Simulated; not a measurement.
Geometry relaxation of Pt16H (part 1 of 3)

- system: Pt16H (slab, 17 atoms in the cell)
- method: DFT PBE+D3(BJ), scalar-relativistic, plane waves, PAW, no spin polarisation

The structure derives from an entry of the Crystallography Open Database. The input holds or restrains some coordinates.

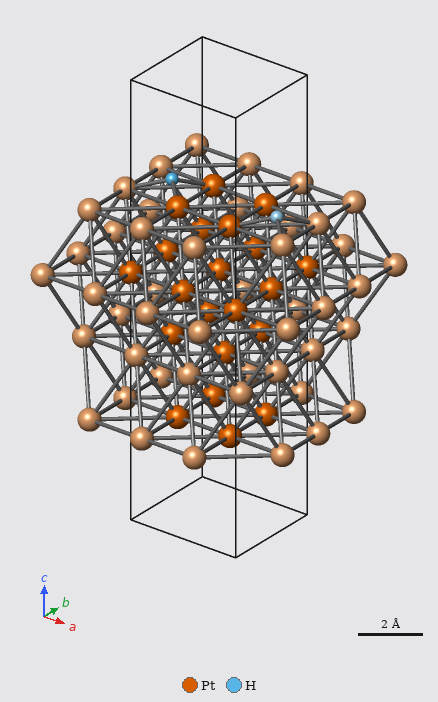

Figure 1. The starting structure (ball-and-stick view of the cell of the calculation, with the vacuum cut short, seen slightly off an axis; neighbours outside the cell are drawn fainter). An atom can appear more than once, as a periodic image. Near neighbours in the periodic cell (some may lie outside the picture): Pt has 9 Pt at 2.78 to 2.80 Å; Pt has 12 Pt at 2.77 to 2.80 Å; Pt has 1 H at 1.67 Å and 9 Pt at 2.78 to 2.80 Å; H has 3 Pt at 1.67 Å.

**Key numbers**

| quantity | value |
| --- | --- |
| outcome | converged under the restraints of the input |
| electrons treated | 289 |
| free energy | −200389.2048 eV |
| work function, top face | 5.55 eV |
| work function, bottom face | 5.64 eV |
| Fermi energy | 4.544 eV |
| gap on the k-point mesh | none (metallic) |
| final volume | 689.82 Å³ |
| work function (upper face) | 5.55 eV |
| largest force (length of the vector) at the end, held atoms and coordinates included | 0.264 eV/Å |
| hardware | 4 threads of Intel Xeon (Sapphire Rapids), 64 GiB of memory available, shared host |
| wall time | 96 s (CPU time 6.2 min) |
| peak memory | 2.6 GiB |

**Remarks**

The program warns: the exchange-correlation potential is rough where the density is thin. Spin–orbit coupling is left out, which matters for Pt.

**The input**
```yaml
crystal:
  lattice:
    - [5.555888461, 0.0, 0.0]
    - [-2.7779442305, 4.8115405478, 0.0]
    - [0.0, 0.0, 25.8045458987]
  atoms:
    - { symbol: Pt, position: [0.3333333333, 0.1666666667, 0.329399325] }
    - { symbol: Pt, position: [0.3333333333, 0.6666666667, 0.329399325] }
    - { symbol: Pt, position: [0.8333333333, 0.1666666667, 0.329399325] }
    - { symbol: Pt, position: [0.8333333333, 0.6666666667, 0.329399325] }
    - { symbol: Pt, position: [0.6666666667, 0.3333333333, 0.4172978671] }
    - { symbol: Pt, position: [0.6666666667, 0.8333333333, 0.4172978671] }
    - { symbol: Pt, position: [0.1666666667, 0.3333333333, 0.4172978671] }
    - { symbol: Pt, position: [0.1666666667, 0.8333333333, 0.4172978671] }
    - { symbol: Pt, position: [0.0, 0.5, 0.5046029143] }
    - { symbol: Pt, position: [0.0, 0.0, 0.5046029143] }
    - { symbol: Pt, position: [0.5, 0.5, 0.5046029143] }
    - { symbol: Pt, position: [0.5, 0.0, 0.5046029143] }
    - { symbol: Pt, position: [0.3333333333, 0.6666666667, 0.5935036549] }
    - { symbol: Pt, position: [0.3333333333, 0.1666666667, 0.5935036549] }
    - { symbol: Pt, position: [0.8333333333, 0.6666666667, 0.5935036549] }
    - { symbol: Pt, position: [0.8333333333, 0.1666666667, 0.5935036549] }
    - { symbol: H, position: [0.1666666667, 0.3333333333, 0.6121050286] }
basis:
  ecutwfc: 420
kpoints:
  mp_grid: { grid: [6, 6, 1] }
hamiltonian:
  xc: pbe
  dispersion: d3bj
scf:
  occupations: { method: gaussian, width: 0.1 }
output:
  forces: true
  eigenvalues: true
  write_density: true
  write_potential: true
  elf: true
  volumetric_format: npy
relax:
  adjacent_minimum: "off"
  f_tol: 0.03
  max_steps: 70
  constraints: [{ sites: [0, 1, 2, 3, 4, 5, 6, 7] }]
efield:
  axis: 3
  dipole_correction: true
```

Launched with:
```bash
dft run input.yaml --threads 4 --pin off --max-ram 10240MiB --backend cpu --events-out ev --progress --plain --runs-dir out
```

**Output**
```
Engine: dft, x86_64-unknown-linux-gnu
Pseudopotentials: kind: paw
Pseudopotential: Pt, paw, valence charge 18, recommended cutoff 420 eV (normal), Pt.paw
Pseudopotential: H, paw, valence charge 1, recommended cutoff 420 eV (normal), H.paw
Functional definition: PBE
  parameter kappa = 0.804
  parameter beta = 0.06672455060314922
  exchange = pbe_x(kappa = kappa, mu = beta*pi^2/3)
  correlation = pbe_c(beta = beta)
Crystal: 17 atoms, lattice volume = 689.817 Å³
Basis set: ecut = 420 eV, 13539 PW (Γ), exchange–correlation on 80×80×360 points (8 copies of the dense FFT grid, shifted against one another)
Bands: 174, of which v1, the nominal top of the filled ones, is band 145 counted from 1 (144 counted from 0)
Symmetry: 6 space group operations
Space group: P3m1 (ITA 156), of the structure as read, at distance tolerance 8.8e-5 Å
k-points: 7 of 36 (time reversal used)
Non-local potential: Pt, projectors of the file, l = 0: 3, l = 1: 2, l = 2: 2, l = 3: 1
Non-local potential: H, projectors of the file, l = 0: 2, l = 1: 1
PAW form: soft (Blöchl's): semilocal exchange-correlation on the pseudo side does not see the compensation charge
PAW one-centre angular grid: Pt, 590 points (default); XC on 64 Gauss nodes
PAW one-centre angular grid: H, 110 points (default); XC on 64 Gauss nodes
Initial density: superposition of atomic densities (neutral atoms: chi_scale 0, normalization atom), corrected by the library's trained network
Initial wavefunctions: pseudopotential atomic-orbital guess
Functional: x = pbe(κ = 0.804, μ = 0.2195149727645171), c = pbe(β = 0.06672455060314922)
SCF iter   1: F=—  HF=-200388.836407 eV  |F-HF|=—  |Δ(HF+E_count)|=         —  Δρ=9.07e-3  dr2=8.84e0  ethr=1.77e-3  p=-0.028 e·Å  D=-7.24e-3 V/Å  ΔV_dip=0.19 eV  dr2_dipole=3.40e0  V_vac-E_F(+/−)=5.33/5.14 eV  ⟨swp⟩=7.1  Hψ=5171  notcnv=0  defer=46
efield: sawtooth ramp at fractional position 0.9208 (placed from the atoms, in the widest stretch of the axis that holds none; the zero of the levels goes with the place), width 0.1000; the density the first Hamiltonian is built on has a dipole p = -0.028 e·Å; the dipole correction subtracts the counter field D = -7.24e-3 V/Å, which shifts the + side's vacuum level by +0.19 eV against the − side's; the planar-averaged density in the ramp window peaks in size at 1.3e-5 e/Å³
preconditioner: auto → LDOS  [metal: Δε(μ)=0.009 eV  Ē_g=7.473 eV  σ=0.100 eV  W_gap=0.05  n_scr=150 (ndim 8)  ℏωp=17.9 eV  f_vac=0.596  D(μ)=24.08/eV (n_scr^D=176)  β→1.0]
SCF iter   2: F=—  HF=-200388.765260 eV  |F-HF|=—  |Δ(HF+E_count)|=   7.11e-2  Δρ=3.88e-3  dr2=1.64e-1  ethr=1.77e-3  p=0.053 e·Å  D=1.38e-2 V/Å  ΔV_dip=-0.36 eV  dr2_dipole=4.27e-3  V_vac-E_F(+/−)=5.56/5.92 eV  ⟨swp⟩=1.1  Hψ=1408  notcnv=0  defer=93
SCF iter   3: F=—  HF=-200388.743206 eV  |F-HF|=—  |Δ(HF+E_count)|=   2.21e-2  Δρ=1.59e-3  dr2=1.52e-1  ethr=5.69e-5  p=-0.007 e·Å  D=-1.90e-3 V/Å  ΔV_dip=0.05 eV  dr2_dipole=3.87e-2  V_vac-E_F(+/−)=5.55/5.50 eV  ⟨swp⟩=3.0  Hψ=2062  notcnv=0  defer=118
SCF iter   4: F=—  HF=-200388.732143 eV  |F-HF|=—  |Δ(HF+E_count)|=   1.11e-2  Δρ=7.24e-4  dr2=1.28e-2  ethr=5.26e-5  p=0.015 e·Å  D=3.98e-3 V/Å  ΔV_dip=-0.10 eV  dr2_dipole=1.64e-4  V_vac-E_F(+/−)=5.57/5.67 eV  ⟨swp⟩=2.0  Hψ=1634  notcnv=0  defer=118
SCF iter   5: F=—  HF=-200388.730425 eV  |F-HF|=—  |Δ(HF+E_count)|=   1.72e-3  Δρ=3.22e-4  dr2=2.25e-3  ethr=4.45e-6  p=0.012 e·Å  D=3.24e-3 V/Å  ΔV_dip=-0.08 eV  dr2_dipole=6.18e-6  V_vac-E_F(+/−)=5.57/5.65 eV  ⟨swp⟩=2.7  Hψ=1877  notcnv=0  defer=97
SCF iter   6: F=—  HF=-200388.730317 eV  |F-HF|=—  |Δ(HF+E_count)|=   1.09e-4  Δρ=1.47e-4  dr2=1.00e-3  ethr=7.78e-7  p=0.012 e·Å  D=3.05e-3 V/Å  ΔV_dip=-0.08 eV  dr2_dipole=1.03e-5  V_vac-E_F(+/−)=5.57/5.65 eV  ⟨swp⟩=2.6  Hψ=1631  notcnv=0  defer=97
SCF iter   7: F=—  HF=-200388.730304 eV  |F-HF|=—  |Δ(HF+E_count)|=   1.25e-5  Δρ=7.31e-5  dr2=1.26e-4  ethr=3.46e-7  p=0.012 e·Å  D=3.08e-3 V/Å  ΔV_dip=-0.08 eV  dr2_dipole=1.51e-6  V_vac-E_F(+/−)=5.57/5.65 eV  ⟨swp⟩=1.3  Hψ=1104  notcnv=0  defer=97
SCF iter   8: F=-200388.730299 eV  HF=-200388.730305 eV  |F-HF|=6.35e-6  |Δ(HF+E_count)|=   1.01e-6  Δρ=2.70e-5  dr2=1.29e-5  ethr=7.79e-9  p=0.012 e·Å  D=3.09e-3 V/Å  ΔV_dip=-0.08 eV  dr2_dipole=4.20e-7  V_vac-E_F(+/−)=5.57/5.65 eV  ⟨swp⟩=23.0  Hψ=12933  notcnv=0
SCF 1 converged in 8 iterations: F = -200388.730299 eV  dr2 = 1.29e-5
  greatest PAW one-centre occupation: 1.000 electrons in one spin orbital (limit 2), on the Pt atom at site 6 (counted from 0), in its partial waves of l = 0
relax step   1: F+E_penalty+E_count = -200388.73029876 eV  Δ(F+E_penalty+E_count) = +0.000e0 eV  max|allowed force component| = 2.056e0 eV/Å  Δτ_max = 0.0000 Å  (8 SCF iters, dr2 threshold 2.25e-5 eV, accepted)
Initial density: handed on by an earlier stage of this run
Initial wavefunctions: those handed on with the density
iter 1 solved again at ethr=4.82e-5 eV; its pass at ethr=3.10e-3 eV (dr2=1.39e-1 eV) is discarded
SCF iter   1: F=—  HF=-200389.088730 eV  |F-HF|=—  |Δ(HF+E_count)|=         —  Δρ=5.16e-3  dr2=1.11e-1  ethr=4.82e-5  p=0.012 e·Å  D=3.09e-3 V/Å  ΔV_dip=-0.08 eV  dr2_dipole=8.17e-3  V_vac-E_F(+/−)=5.56/5.64 eV  ⟨swp⟩=2.7  Hψ=4433  notcnv=0  defer=129
efield: sawtooth ramp at fractional position 0.9208 (handed on by an earlier solve), width 0.1000; the density the first Hamiltonian is built on has a dipole p = 0.012 e·Å; the dipole correction subtracts the counter field D = 3.09e-3 V/Å, which shifts the + side's vacuum level by -0.08 eV against the − side's; the planar-averaged density in the ramp window peaks in size at 3.7e-6 e/Å³
preconditioner: auto → LDOS  [metal: Δε(μ)=0.004 eV  Ē_g=7.467 eV  σ=0.100 eV  W_gap=0.02  n_scr=150 (ndim 8)  ℏωp=17.9 eV  f_vac=0.595  D(μ)=25.06/eV (n_scr^D=188)  β→1.0]
SCF iter   2: F=—  HF=-200389.093813 eV  |F-HF|=—  |Δ(HF+E_count)|=   5.08e-3  Δρ=2.36e-3  dr2=6.53e-2  ethr=3.83e-5  p=0.006 e·Å  D=1.49e-3 V/Å  ΔV_dip=-0.04 eV  dr2_dipole=4.27e-4  V_vac-E_F(+/−)=5.59/5.63 eV  ⟨swp⟩=3.0  Hψ=2113  notcnv=0  defer=129
SCF iter   3: F=—  HF=-200389.078781 eV  |F-HF|=—  |Δ(HF+E_count)|=   1.50e-2  Δρ=8.85e-4  dr2=1.53e-2  ethr=2.26e-5  p=0.008 e·Å  D=2.09e-3 V/Å  ΔV_dip=-0.05 eV  dr2_dipole=2.22e-4  V_vac-E_F(+/−)=5.59/5.64 eV  ⟨swp⟩=3.0  Hψ=2096  notcnv=0  defer=129
SCF iter   4: F=—  HF=-200389.075254 eV  |F-HF|=—  |Δ(HF+E_count)|=   3.53e-3  Δρ=2.51e-4  dr2=8.76e-4  ethr=5.30e-6  p=0.010 e·Å  D=2.74e-3 V/Å  ΔV_dip=-0.07 eV  dr2_dipole=2.50e-5  V_vac-E_F(+/−)=5.57/5.64 eV  ⟨swp⟩=2.7  Hψ=1887  notcnv=0  defer=129
SCF iter   5: F=—  HF=-200389.075106 eV  |F-HF|=—  |Δ(HF+E_count)|=   1.48e-4  Δρ=9.94e-5  dr2=2.16e-4  ethr=3.03e-7  p=0.010 e·Å  D=2.68e-3 V/Å  ΔV_dip=-0.07 eV  dr2_dipole=7.03e-6  V_vac-E_F(+/−)=5.57/5.64 eV  ⟨swp⟩=2.4  Hψ=2086  notcnv=0  defer=130
SCF iter   6: F=-200389.075047 eV  HF=-200389.075093 eV  |F-HF|=4.52e-5  |Δ(HF+E_count)|=   1.32e-5  Δρ=5.59e-5  dr2=5.67e-5  ethr=3.46e-8  p=0.011 e·Å  D=2.76e-3 V/Å  ΔV_dip=-0.07 eV  dr2_dipole=1.53e-10  V_vac-E_F(+/−)=5.57/5.64 eV  ⟨swp⟩=22.0  Hψ=13033  notcnv=0
SCF 2 converged in 6 iterations: F = -200389.075047 eV  dr2 = 5.67e-5
relax step   2: F+E_penalty+E_count = -200389.07504741 eV  Δ(F+E_penalty+E_count) = -3.447e-1 eV  max|allowed force component| = 6.355e-1 eV/Å  Δτ_max = 0.1948 Å  (6 SCF iters, dr2 threshold 1.00e-4 eV, accepted)
SCF iter   1: F=—  HF=-200389.196139 eV  |F-HF|=—  |Δ(HF+E_count)|=         —  Δρ=2.91e-3  dr2=5.26e-2  ethr=2.52e-4  p=0.011 e·Å  D=2.76e-3 V/Å  ΔV_dip=-0.07 eV  dr2_dipole=7.73e-3  V_vac-E_F(+/−)=5.57/5.64 eV  ⟨swp⟩=4.3  Hψ=2883  notcnv=0  defer=112
efield: sawtooth ramp at fractional position 0.9208 (handed on by an earlier solve), width 0.1000; the density the first Hamiltonian is built on has a dipole p = 0.011 e·Å; the dipole correction subtracts the counter field D = 2.76e-3 V/Å, which shifts the + side's vacuum level by -0.07 eV against the − side's; the planar-averaged density in the ramp window peaks in size at 3.1e-6 e/Å³
preconditioner: auto → LDOS  [metal: Δε(μ)=0.008 eV  Ē_g=7.449 eV  σ=0.100 eV  W_gap=0.05  n_scr=150 (ndim 8)  ℏωp=17.9 eV  f_vac=0.595  D(μ)=24.97/eV (n_scr^D=188)  β→1.0]
SCF iter   2: F=—  HF=-200389.194756 eV  |F-HF|=—  |Δ(HF+E_count)|=   1.38e-3  Δρ=9.30e-4  dr2=1.10e-2  ethr=1.82e-5  p=0.008 e·Å  D=2.14e-3 V/Å  ΔV_dip=-0.06 eV  dr2_dipole=6.78e-4  V_vac-E_F(+/−)=5.58/5.64 eV  ⟨swp⟩=3.0  Hψ=2241  notcnv=0  defer=122
SCF iter   3: F=—  HF=-200389.194199 eV  |F-HF|=—  |Δ(HF+E_count)|=   5.57e-4  Δρ=6.20e-4  dr2=7.90e-3  ethr=3.81e-6  p=0.015 e·Å  D=3.94e-3 V/Å  ΔV_dip=-0.10 eV  dr2_dipole=1.56e-5  V_vac-E_F(+/−)=5.54/5.64 eV  ⟨swp⟩=3.0  Hψ=2150  notcnv=0  defer=122
SCF iter   4: F=—  HF=-200389.192480 eV  |F-HF|=—  |Δ(HF+E_count)|=   1.72e-3  Δρ=2.41e-4  dr2=7.34e-4  ethr=2.73e-6  p=0.013 e·Å  D=3.32e-3 V/Å  ΔV_dip=-0.09 eV  dr2_dipole=3.69e-6  V_vac-E_F(+/−)=5.55/5.64 eV  ⟨swp⟩=2.0  Hψ=1637  notcnv=0  defer=122
SCF iter   5: F=—  HF=-200389.192294 eV  |F-HF|=—  |Δ(HF+E_count)|=   1.87e-4  Δρ=8.02e-5  dr2=1.49e-4  ethr=2.54e-7  p=0.013 e·Å  D=3.32e-3 V/Å  ΔV_dip=-0.09 eV  dr2_dipole=5.06e-7  V_vac-E_F(+/−)=5.55/5.64 eV  ⟨swp⟩=2.7  Hψ=1703  notcnv=0  defer=122
SCF iter   6: F=-200389.192262 eV  HF=-200389.192277 eV  |F-HF|=1.50e-5  |Δ(HF+E_count)|=   1.63e-5  Δρ=2.66e-5  dr2=1.85e-5  ethr=8.73e-9  p=0.012 e·Å  D=3.20e-3 V/Å  ΔV_dip=-0.08 eV  dr2_dipole=7.72e-8  V_vac-E_F(+/−)=5.55/5.64 eV  ⟨swp⟩=22.7  Hψ=12954  notcnv=0
SCF 3 converged in 6 iterations: F = -200389.192262 eV  dr2 = 1.85e-5
relax step   3: F+E_penalty+E_count = -200389.19226234 eV  Δ(F+E_penalty+E_count) = -1.172e-1 eV  max|allowed force component| = 2.936e-1 eV/Å  Δτ_max = 0.1948 Å  (6 SCF iters, dr2 threshold 2.52e-5 eV, accepted)
SCF iter   1: F=—  HF=-200389.205186 eV  |F-HF|=—  |Δ(HF+E_count)|=         —  Δρ=1.45e-3  dr2=5.47e-3  ethr=2.69e-5  p=0.012 e·Å  D=3.20e-3 V/Å  ΔV_dip=-0.08 eV  dr2_dipole=3.55e-5  V_vac-E_F(+/−)=5.56/5.64 eV  ⟨swp⟩=3.1  Hψ=2375  notcnv=0  defer=133
efield: sawtooth ramp at fractional position 0.9208 (handed on by an earlier solve), width 0.1000; the density the first Hamiltonian is built on has a dipole p = 0.012 e·Å; the dipole correction subtracts the counter field D = 3.20e-3 V/Å, which shifts the + side's vacuum level by -0.08 eV against the − side's; the planar-averaged density in the ramp window peaks in size at 2.8e-6 e/Å³
preconditioner: auto → LDOS  [metal: Δε(μ)=0.009 eV  Ē_g=7.440 eV  σ=0.100 eV  W_gap=0.05  n_scr=150 (ndim 8)  ℏωp=17.9 eV  f_vac=0.594  D(μ)=24.98/eV (n_scr^D=188)  β→1.0]
SCF iter   2: F=—  HF=-200389.205022 eV  |F-HF|=—  |Δ(HF+E_count)|=   1.64e-4  Δρ=4.63e-4  dr2=1.36e-3  ethr=1.89e-6  p=0.012 e·Å  D=3.11e-3 V/Å  ΔV_dip=-0.08 eV  dr2_dipole=1.13e-7  V_vac-E_F(+/−)=5.55/5.63 eV  ⟨swp⟩=3.0  Hψ=2506  notcnv=0  defer=133
SCF iter   3: F=—  HF=-200389.204636 eV  |F-HF|=—  |Δ(HF+E_count)|=   3.86e-4  Δρ=1.46e-4  dr2=2.62e-4  ethr=4.69e-7  p=0.012 e·Å  D=3.23e-3 V/Å  ΔV_dip=-0.08 eV  dr2_dipole=5.28e-8  V_vac-E_F(+/−)=5.55/5.64 eV  ⟨swp⟩=2.9  Hψ=2242  notcnv=0  defer=133
SCF iter   4: F=—  HF=-200389.204582 eV  |F-HF|=—  |Δ(HF+E_count)|=   5.40e-5  Δρ=5.06e-5  dr2=2.70e-5  ethr=9.08e-8  p=0.012 e·Å  D=3.27e-3 V/Å  ΔV_dip=-0.08 eV  dr2_dipole=1.35e-8  V_vac-E_F(+/−)=5.55/5.64 eV  ⟨swp⟩=3.0  Hψ=2090  notcnv=0  defer=133
SCF iter   5: F=—  HF=-200389.204581 eV  |F-HF|=—  |Δ(HF+E_count)|=   1.37e-6  Δρ=2.15e-5  dr2=8.24e-6  ethr=2.85e-9  p=0.013 e·Å  D=3.29e-3 V/Å  ΔV_dip=-0.08 eV  dr2_dipole=6.32e-8  V_vac-E_F(+/−)=5.55/5.64 eV  ⟨swp⟩=23.4  Hψ=13530  notcnv=0
SCF iter   6: F=-200389.204581 eV  HF=-200389.204582 eV  |F-HF|=1.17e-6  |Δ(HF+E_count)|=   9.57e-7  Δρ=1.17e-5  dr2=2.42e-6  ethr=2.85e-9  p=0.012 e·Å  D=3.28e-3 V/Å  ΔV_dip=-0.08 eV  dr2_dipole=4.18e-11  V_vac-E_F(+/−)=5.55/5.64 eV  ⟨swp⟩=15.6  Hψ=10138  notcnv=0
SCF 4 converged in 6 iterations: F = -200389.204581 eV  dr2 = 2.42e-6
relax step   4: F+E_penalty+E_count = -200389.20458057 eV  Δ(F+E_penalty+E_count) = -1.232e-2 eV  max|allowed force component| = 5.745e-2 eV/Å  Δτ_max = 0.0674 Å  (6 SCF iters, dr2 threshold 8.24e-6 eV, accepted)
```
